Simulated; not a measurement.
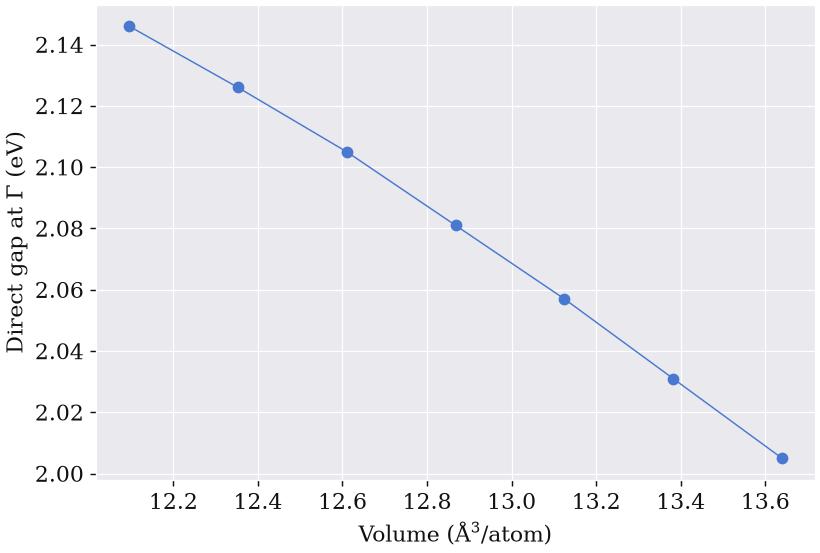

Direct gap at Γ.

System: BaTiO₃, space group Amm2, 5 atoms in the primitive cell. The cell is scaled at fixed shape and fractional positions. At 12.87 Å³/atom, a = 3.99 Å, b = 4.02 Å, c = 4.02 Å, α = 89.83°, β = 90.00°, γ = 90.00°. Computed with an electronic-structure code: PBE, built-in PAW, no spin polarisation, no spin-orbit coupling, 7×7×7 k mesh, 420 eV cutoff.

Q: How does this gap move from 12.10 Å³/atom to 13.64 Å³/atom?

A: Γ falls by 0.15 eV.

Q: What is the deformation potential dE/d ln V?

A: A straight line against ln V has a slope of −1.2 eV at Γ.

The values:
```
       volume  Γ (eV)
12.10 Å³/atom    2.15
12.35 Å³/atom    2.13
12.61 Å³/atom    2.10
12.87 Å³/atom    2.08
13.12 Å³/atom    2.06
13.38 Å³/atom    2.03
13.64 Å³/atom    2.00
```

The smallest gap over all k points computed is 2.13, 2.08, 2.03, 1.98, 1.94, 1.89 and 1.85 eV in turn; it lies up to 0.16 eV under the lowest value plotted. LDA, GGA and most meta-GGA functionals understate gaps. A mesh with an odd division misses points of the zone boundary, where a smaller gap can lie.

Run times: 7 timed runs behind this (PBE single point; inputs of 5 atoms) needed 6.4 to 17 s of wall time each (median 12 s), on 2 threads of AMD EPYC (Zen 3) or AMD EPYC 7R43 (Zen 3). The hosts were shared, so the times are rough. The program was a development build.
